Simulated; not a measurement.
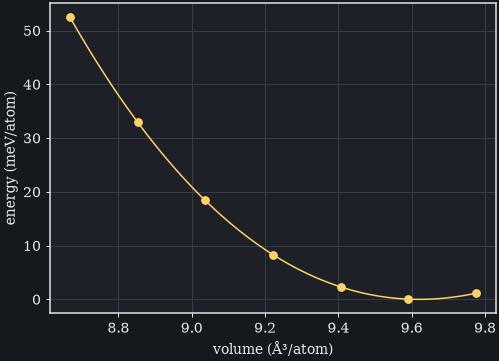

The picture above shows the energy against volume for MgO, space group Fm-3m (No. 225).

The given structure:
```
Mg O
1.0
     0.00000    2.09700    2.09700
     2.09700    0.00000    2.09700
     2.09700    2.09700    0.00000
Mg O
1 1
Direct
  0.00000 0.00000 0.00000
  0.50000 0.50000 0.50000
```

How it was computed, with an electronic-structure code: plane-wave DFT, no spin polarisation; energies at scaled volumes of the given cell, shape and fractions fixed, counted from the fit's minimum, third-order Birch-Murnaghan fit. Level: PBE.

```json
{"setting": "k mesh", "value": "11×11×11"}
{"setting": "occupations", "value": "Fermi–Dirac"}
{"setting": "smearing width", "value": "0.05 eV"}
{"setting": "potentials", "value": "built-in PAW"}
{"setting": "wave cutoff", "value": "420 eV"}
{"setting": "density cutoff", "value": "1680 eV"}
```

From this curve and the settings, what does the calculation give for the pressure at the same points?

The pressure falls from 19.28 GPa at volume 8.6681 Å³/atom to −2.28 GPa at 9.7747 Å³/atom, and changes sign near 9.62 Å³/atom.

```
volume (Å³/atom)  pressure (GPa)
          8.6681           19.28
          8.8525           14.73
          9.0370           10.62
          9.2214            6.91
          9.4058            3.54
          9.5902            0.49
          9.7747           -2.28
```

A run of the PBE equation of state behind this (2 atoms in its input) needed 11 s (wall time) on one thread of Intel Xeon at 2.3 GHz. The host was shared, so the time is rough. The program was a development build.
